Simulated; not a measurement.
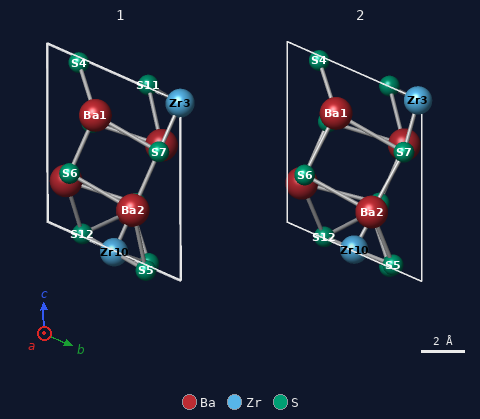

Two geometries of solid Ba2ZrS4 (built on the database structure type), drawn at one scale. One is the start of a relaxation, the other its converged end. Style: ball-and-stick. Shown: the cell of the calculation, reduced to other axes, along the a axis. Lengths and directions refer to the drawn axes.

Computed with DFT, PBEsol, plane waves, PAW. Set-up: plane-wave cutoff 420 eV; k-point mesh 4 × 4 × 4; occupations fermi dirac; smearing width 0.05 eV; no spin polarisation; cell and atoms relaxed; force threshold 0.01 eV/Å; at most 120 steps.

> Which geometry has the lower energy?

Structure 1 is the relaxed one. Case: shaken. After 7 accepted moves (10 points after the start) the energy has fallen by 1.721 eV per cell of the calculation. Largest force component: 5 eV/Å at the start, 0.0026 eV/Å at the end. The pressure goes from 1.88 to 0.00 GPa. The line search rejected the trial steps at points 4, 8 of the run, counted from 0. The SCF was repeated once at an unchanged geometry on a basis and grid sized afresh for the cell, which shifted the energy by 0.2 meV per cell of the calculation at most. The atom that moves furthest relative to the cell is an S atom (0.44 Å along [0 −1 −1]). Largest moves by element: S 0.44 Å, Ba 0.25 Å, Zr 0.23 Å. The volume changes by +0.2 %, with a 6.933 → 7.112 Å (+2.6 %), b 6.962 → 6.899 Å (−0.9 %), c 8.562 → 8.457 Å (−1.2 %), α 113.8° → 114.1°, β 90.5° → 90.0°, γ 90.4° → 90.0°. Some distances before and after: Ba–S 3.344 → 3.979 Å, Ba–S 3.467 → 3.979 Å, Ba–S 3.673 → 3.171 Å, Ba–S 2.881 → 3.362 Å. Among the angles between lasting bonds that change: Zr–S–Ba 101.9° → 86.6°, Ba–S–Ba 104.9° → 90.5°, Ba–S–Zr 81.4° → 95.7°. The space group (tolerance 0.01 Å) goes from P1 (No. 1) to Cmce (No. 64).

Run time: the PBEsol relaxation behind this (14 atoms in its input) needed 3.6 min (wall time) on one NVIDIA H100 GPU, with 2 threads of AMD EPYC 7R13 (Zen 3). The host was shared, so the time is rough. The program was a development build.
